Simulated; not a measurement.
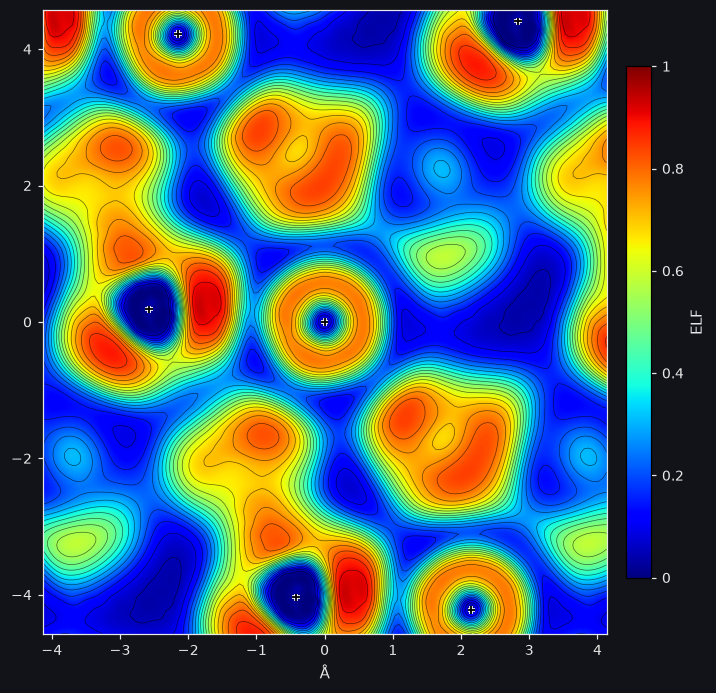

The electron localisation function on a plane through atoms (crosses mark nuclei in the plane).

Method: DFT r2SCAN, scalar-relativistic, plane waves, PAW.

Candidates:
A. Ge, a = 5.76 Å, b = 5.76 Å, c = 5.76 Å, α = 90.00°, β = 90.00°, γ = 90.00°. Space group Fd-3m; computed pressure about −3 GPa in this cell.
B. NbP2, a = 8.89 Å, b = 3.28 Å, c = 7.57 Å, α = 90.00°, β = 118.97°, γ = 90.00°. Space group C2/m; a structure from a database of computed crystals, not necessarily the ambient phase.

> Which candidate gave the map?

Candidate B: NbP2 on the (110) plane of the conventional cell, which holds Nb and P. Nb–P (2.58 Å): the ELF peaks at about 0.95 in the valence shell of P, 0.7 Å from its nucleus, and is about 0.55 at the midpoint.

Cost: of two timed runs behind this (r2SCAN single point), the shorter took 42 s of wall time and the longer 2.9 min, on one thread of AMD EPYC 9R45 (Zen 5) or Intel Xeon Platinum 8488C (Sapphire Rapids). Shared hosts; development build.
